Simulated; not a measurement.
Single-point calculation, with input and output: Cu3Pt (part 2 of 2)

Continued. System: Cu3Pt (slab, 28 atoms in the cell). Method: DFT PBEsol, scalar-relativistic, plane waves, PAW, no spin polarisation; cutoff 420 eV, 9×9×1 k-mesh, Gaussian smearing of 0.1 eV. The structure derives from an entry of the Crystallography Open Database.

Output, continued:
```
  k-point 1: bands = ["-104.1959", "-104.1902", "-104.1901", "-104.1793", "-104.1789", "-104.1739", "-104.1738", "-104.1737", "-104.1736", "-104.1480", ... 105 levels left out ..., "0.6875", "1.5553", "2.0036", "2.0512", "2.0682", "2.0962", "2.1606", "2.1663", "2.3104", "2.3961", "2.4071", "2.4410", "2.5640", "2.6826", "2.7649", "2.8073", "2.9017", "2.9065", "3.0108", "3.0310", "3.0363", "3.0506", "3.0598", "3.2229", "3.2365", "3.2643", "3.2967", "3.4263", "3.4280",
      "3.4770", "3.4775", "3.6011", "3.7888", "3.7962", "3.8046", "3.8481", "4.2171", "4.2607", "4.2918", "4.5363", "4.5510", "4.6098", "4.6160", "4.6867", "4.7201", "4.7256", "4.7820", "4.8507", "4.8732", "4.9177", "4.9436", "4.9457", "4.9836", "4.9840", "5.0124", "5.0196", "5.0213", "5.0308", "5.0416", "5.0552", "5.0697", "5.0732", "5.0900", "5.0966", "5.1168", "5.1314", "5.1402", "5.1477", "5.1580",
      "5.1668", "5.2036", "5.2048", "5.2548", "5.2575", "5.2635", "5.3065", "5.3109", "5.5009", "5.5167", "5.5277", "5.5610", "5.5631", "5.5649", "5.6261", "5.6402", "5.6488", "5.6774", "5.7945", "5.8128", "5.8201", "5.8802", "5.8881", "5.9712", "5.9713", "5.9787", "5.9884", "6.0189", "6.1370", "6.1425", "6.1980", "6.2192", "6.2764", "6.2956", "6.3239", "6.3244", "6.3533", "6.3748", "6.3869", "6.4250",
      "6.4303", "6.4331", "6.4435", "6.4523", "6.4718", "6.5037", "6.5040", "6.5152", "6.5457", "6.5668", "6.6507", "6.6747", "6.7196", "6.7945", "6.8441", "6.8812", "6.8906", "6.9142", "6.9245", "6.9435", "6.9577", "6.9909", "7.0003", "7.0180", "7.0219", "7.0447", "7.0776", "7.0921", "7.1535", "7.2382", "7.2776", "7.3011", "7.3184", "7.4714", "7.5446", "7.7565", "7.7960", "7.9600", "7.9984", "8.2384",
      "8.4731", "8.4902", "8.6647", "8.7356", "9.0137", "9.3113", "9.3321", "9.5048", "9.5291", "9.7974", "9.8857", "10.3602", "10.4793", "10.6031", "10.6708", "10.8093", "11.3393", "12.2609", "12.6626", "12.7575", "12.9993", "13.1814", "13.4982", "13.5654", "13.6859", "13.7460", "13.7779", "14.0122", "14.0423", "14.1456", "14.5146", "14.5150", "14.6256", "15.0157", "15.0611", "15.3874", "15.4028", "15.8541", "16.4563", "16.4884",
      "16.5928", "16.8352", "16.9745", "17.0882", "17.1929", "17.2260", "17.7316", "17.9707", "17.9938", "18.0834", "18.2655"]
  k-point 2: bands = ["-104.1955", "-104.1907", "-104.1901", "-104.1789", "-104.1785", "-104.1743", "-104.1742", "-104.1737", "-104.1736", "-104.1476", ... 105 levels left out ..., "0.9498", "1.7920", "1.9045", "2.1040", "2.2288", "2.2591", "2.2692", "2.2751", "2.3083", "2.3984", "2.5022", "2.5584", "2.5822", "2.7298", "2.7795", "2.8480", "2.9077", "3.0267", "3.1199", "3.1215", "3.1652", "3.1868", "3.1905", "3.3084", "3.3290", "3.3523", "3.3847", "3.5261", "3.5396",
      "3.5542", "3.5553", "3.6811", "3.7780", "3.8402", "3.9005", "3.9424", "4.1660", "4.1872", "4.2775", "4.4572", "4.5066", "4.5287", "4.6067", "4.6089", "4.6564", "4.6981", "4.7633", "4.7892", "4.8018", "4.8174", "4.8382", "4.9073", "4.9141", "4.9625", "4.9641", "4.9871", "4.9962", "5.0190", "5.0226", "5.0393", "5.0509", "5.0592", "5.0710", "5.0841", "5.0879", "5.1231", "5.1421", "5.1933", "5.1970",
      "5.2117", "5.2176", "5.2355", "5.2359", "5.2633", "5.2687", "5.2721", "5.3393", "5.3512", "5.3617", "5.3633", "5.3917", "5.4021", "5.4188", "5.4734", "5.5216", "5.5459", "5.5716", "5.7333", "5.7408", "5.7595", "5.7755", "5.8162", "5.8540", "5.8628", "5.9099", "5.9144", "5.9500", "5.9861", "5.9872", "5.9936", "6.0485", "6.0528", "6.0694", "6.0757", "6.1430", "6.1697", "6.1714", "6.2179", "6.2582",
      "6.2904", "6.3403", "6.3446", "6.3532", "6.4049", "6.4094", "6.4443", "6.4548", "6.4910", "6.5155", "6.5502", "6.6302", "6.6329", "6.6597", "6.6658", "6.6763", "6.7614", "6.7727", "6.7823", "6.7861", "6.8149", "6.8325", "6.8362", "6.8639", "6.8836", "6.9300", "6.9321", "6.9477", "6.9752", "6.9939", "7.0657", "7.1394", "7.2305", "7.2585", "7.3628", "7.4163", "7.5511", "7.7718", "7.7923", "8.2281",
      "8.3675", "8.5860", "8.6940", "8.9155", "8.9679", "9.1519", "9.2758", "9.3924", "9.5550", "10.2278", "10.3275", "10.5356", "11.1217", "11.2689", "11.6411", "11.8518", "12.0953", "12.6291", "12.8609", "13.1728", "13.2905", "13.5827", "13.6797", "13.7544", "13.9433", "13.9526", "14.1036", "14.3217", "14.4306", "14.5713", "14.8367", "14.8714", "15.2340", "15.2620", "15.3912", "15.7613", "16.0148", "16.3283", "16.4840", "16.6363",
      "16.7417", "17.0673", "17.1460", "17.1678", "17.1961", "17.3633", "17.4778", "17.7631", "17.8435", "17.9951", "18.2607"]
  k-point 11: bands = ["-104.1931", "-104.1931", "-104.1901", "-104.1766", "-104.1765", "-104.1763", "-104.1763", "-104.1737", "-104.1737", "-104.1454", ... 105 levels left out ..., "1.1379", "1.1379", "1.4058", "1.7048", "1.9468", "1.9468", "2.4078", "2.4078", "2.4474", "2.7228", "3.0990", "3.0990", "3.1975", "3.1975", "3.2037", "3.3279", "3.3279", "3.3709", "3.4703", "3.4703", "3.5627", "3.5666", "3.5666", "3.6308", "3.6418", "3.6503", "3.6503", "3.7171", "3.7171",
      "3.8592", "3.8618", "3.8955", "3.8955", "3.9447", "3.9793", "4.0016", "4.0016", "4.1168", "4.1168", "4.1350", "4.2361", "4.2361", "4.3061", "4.3664", "4.3938", "4.3938", "4.4681", "4.4681", "4.4991", "4.4991", "4.5082", "4.5086", "4.5194", "4.5194", "4.6268", "4.6268", "4.7215", "4.7215", "4.7323", "4.7623", "4.8231", "4.8231", "4.8240", "4.8662", "4.8792", "4.8816", "4.8816", "4.9301", "4.9301",
      "4.9790", "4.9790", "5.0369", "5.0619", "5.0653", "5.0653", "5.1956", "5.1956", "5.2437", "5.2437", "5.3564", "5.3564", "5.3706", "5.3922", "5.3922", "5.3930", "5.5019", "5.5122", "5.5122", "5.5558", "5.5558", "5.5830", "5.6015", "5.6081", "5.6081", "5.7193", "5.7326", "5.7326", "5.7595", "5.7755", "5.7755", "5.8293", "5.8293", "5.8474", "5.8896", "5.9064", "5.9064", "6.0127", "6.0615", "6.0615",
      "6.0887", "6.1224", "6.1224", "6.1569", "6.1752", "6.2635", "6.2635", "6.3019", "6.3355", "6.3355", "6.3514", "6.3912", "6.3912", "6.5170", "6.5219", "6.5219", "6.5356", "6.5459", "6.5459", "6.5699", "6.6177", "6.6213", "6.6213", "6.6386", "6.6386", "6.6503", "6.6705", "6.7022", "6.7022", "6.7597", "6.7597", "6.8413", "6.8864", "6.8864", "7.0288", "7.0288", "7.0366", "7.1903", "7.2384", "7.2384",
      "7.9519", "7.9519", "8.3765", "9.0686", "9.5855", "9.5855", "10.8249", "10.9816", "10.9816", "12.1153", "12.1213", "12.1213", "12.1968", "12.2608", "12.2608", "12.3636", "12.6181", "12.6181", "13.1411", "13.1411", "13.5979", "14.1253", "14.1253", "14.2151", "14.3657", "14.3657", "14.4692", "15.0971", "15.0971", "15.1583", "15.1583", "15.2319", "15.3491", "15.4099", "15.4099", "15.7330", "15.9795", "16.6746", "16.6746", "16.8395",
      "16.8475", "16.8475", "16.9606", "17.3056", "17.3056", "17.8372", "18.2728", "18.2728", "18.6948", "18.7839", "18.8010"]
```

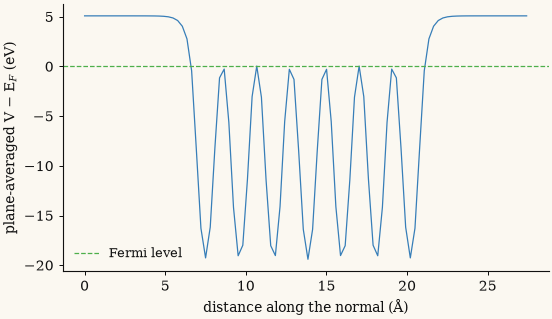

Plane average of the electrostatic potential energy of an electron across the cell, from the Fermi level. The vacuum level lies 5.09 eV above the Fermi level.

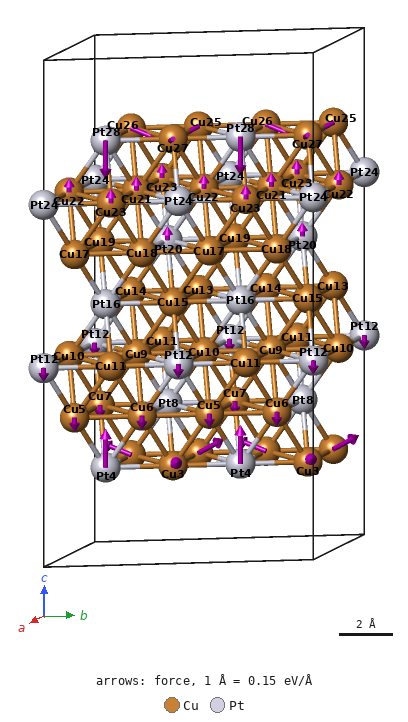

Forces on the atoms as pink arrows (ball-and-stick view of the 1 × 2 repeat of the cell, with the vacuum cut short, seen slightly off an axis; atoms are numbered from 1 in the order of the input). The largest act on Pt4, Pt28 (0.23 eV/Å); Cu1, Cu2, Cu3, Cu25, Cu26, Cu27 (0.20 eV/Å); Cu5, Cu6, Cu7, Cu21, Cu22, Cu23 (0.08 eV/Å); Pt12, Pt20 (0.08 eV/Å). The geometry is not a stationary point of this energy.

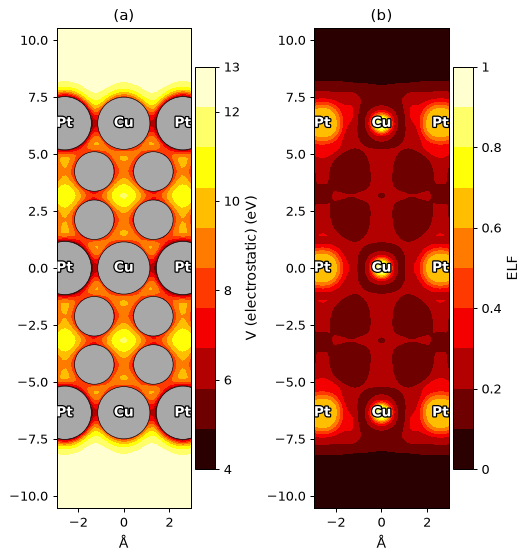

(a) electrostatic potential (local pseudopotential plus Hartree) felt by an electron; (b) electron localisation function on the (100) plane of the calculation cell, a cut from vacuum to vacuum. Grey discs, where drawn, cover atomic cores. Atoms in the plane: Cu and Pt. Cu–Pt (2.59 Å): the ELF is about 0.30 at the midpoint (no localised pair between them). The strong features right at Cu and Pt lie inside the PAW spheres (semicore, d or f shells) and say nothing about bonding. The plotted fields are those of the smooth pseudo-waves, so they aren't physical inside the PAW spheres.

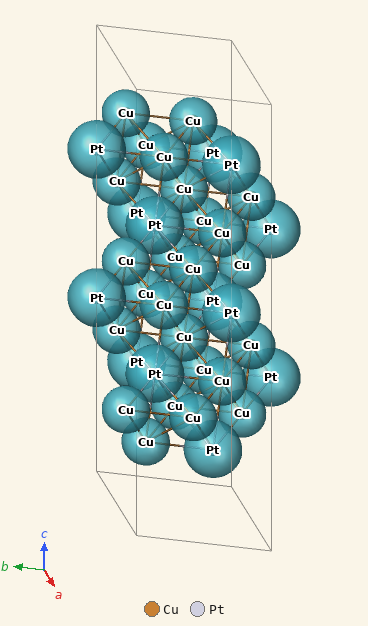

Isosurface of the valence electron density at 0.6 e/Å³ (cyan), seen at an oblique angle. Sticks mark near contacts. At this value the density breaks into separate islands; it holds about 85 % of the electrons treated as valence (semicore included). It is pinched off along the Cu–Pt (2.59 Å) and Cu–Cu (2.59 Å) contacts. On the grid the lowest density along these lines, outside the cores, is 0.36 e/Å³ (Cu–Pt, 2.59 Å) and 0.25 e/Å³ (Cu–Cu, 2.59 Å).

The run was set up as follows.

Input file:
```yaml
crystal:
  lattice:
    - [5.1852097767, 0.0, 0.0]
    - [-2.5926048883, 4.4905233906, 0.0]
    - [0.0, 0.0, 27.7011181622]
  atoms:
    - { symbol: Cu, position: [0.1666666667, 0.8333333333, 0.2707471935] }
    - { symbol: Cu, position: [0.1666666667, 0.3333333333, 0.2707471935] }
    - { symbol: Cu, position: [0.6666666667, 0.8333333333, 0.2707471935] }
    - { symbol: Pt, position: [0.6666666667, 0.3333333333, 0.2707471935] }
    - { symbol: Cu, position: [0.8333333333, 0.1666666667, 0.3471647957] }
    - { symbol: Cu, position: [0.8333333333, 0.6666666667, 0.3471647957] }
    - { symbol: Cu, position: [0.3333333333, 0.1666666667, 0.3471647957] }
    - { symbol: Pt, position: [0.3333333333, 0.6666666667, 0.3471647957] }
    - { symbol: Cu, position: [0.5, 0.5, 0.4235823978] }
    - { symbol: Cu, position: [0.5, 0.0, 0.4235823978] }
    - { symbol: Cu, position: [0.0, 0.5, 0.4235823978] }
    - { symbol: Pt, position: [0.0, 0.0, 0.4235823978] }
    - { symbol: Cu, position: [0.1666666667, 0.8333333333, 0.5] }
    - { symbol: Cu, position: [0.1666666667, 0.3333333333, 0.5] }
    - { symbol: Cu, position: [0.6666666667, 0.8333333333, 0.5] }
    - { symbol: Pt, position: [0.6666666667, 0.3333333333, 0.5] }
    - { symbol: Cu, position: [0.8333333333, 0.1666666667, 0.5764176022] }
    - { symbol: Cu, position: [0.8333333333, 0.6666666667, 0.5764176022] }
    - { symbol: Cu, position: [0.3333333333, 0.1666666667, 0.5764176022] }
    - { symbol: Pt, position: [0.3333333333, 0.6666666667, 0.5764176022] }
    - { symbol: Cu, position: [0.5, 0.5, 0.6528352043] }
    - { symbol: Cu, position: [0.5, 0.0, 0.6528352043] }
    - { symbol: Cu, position: [0.0, 0.5, 0.6528352043] }
    - { symbol: Pt, position: [0.0, 0.0, 0.6528352043] }
    - { symbol: Cu, position: [0.1666666667, 0.8333333333, 0.7292528065] }
    - { symbol: Cu, position: [0.1666666667, 0.3333333333, 0.7292528065] }
    - { symbol: Cu, position: [0.6666666667, 0.8333333333, 0.7292528065] }
    - { symbol: Pt, position: [0.6666666667, 0.3333333333, 0.7292528065] }
basis:
  ecutwfc: 420
kpoints:
  mp_grid: { grid: [9, 9, 1] }
hamiltonian:
  xc: pbesol
scf:
  occupations: { method: gaussian, width: 0.1 }
output:
  forces: true
  stress: true
  eigenvalues: true
  write_density: true
  write_potential: true
  elf: true
  volumetric_format: npy
efield:
  axis: 3
  dipole_correction: true
```

Launched with:
```bash
dft run input.yaml --threads 4 --pin off --max-ram 10240MiB --backend cpu --events-out ev --progress --plain --runs-dir out
```

Summary:

```json
{"quantity": "outcome", "value": "converged"}
{"quantity": "electrons treated", "value": "525"}
{"quantity": "free energy", "value": "−225049.5735 eV"}
{"quantity": "work function, top face", "value": "5.09 eV"}
{"quantity": "work function, bottom face", "value": "5.09 eV"}
{"quantity": "Fermi energy", "value": "7.737 eV"}
{"quantity": "gap on the k-point mesh", "value": "none (metallic)"}
{"quantity": "work function (upper face)", "value": "5.09 eV"}
{"quantity": "largest force (length of the vector)", "value": "0.227 eV/Å"}
{"quantity": "hardware", "value": "4 threads of Intel Xeon @ 2.70GHz, 189 GiB of memory available, shared host"}
{"quantity": "wall time", "value": "3.4 min (CPU time 13 min)"}
{"quantity": "peak memory", "value": "4.5 GiB"}
```

The program warns: the exchange-correlation potential is rough where the density is thin. Spin–orbit coupling is left out, which matters for Pt.
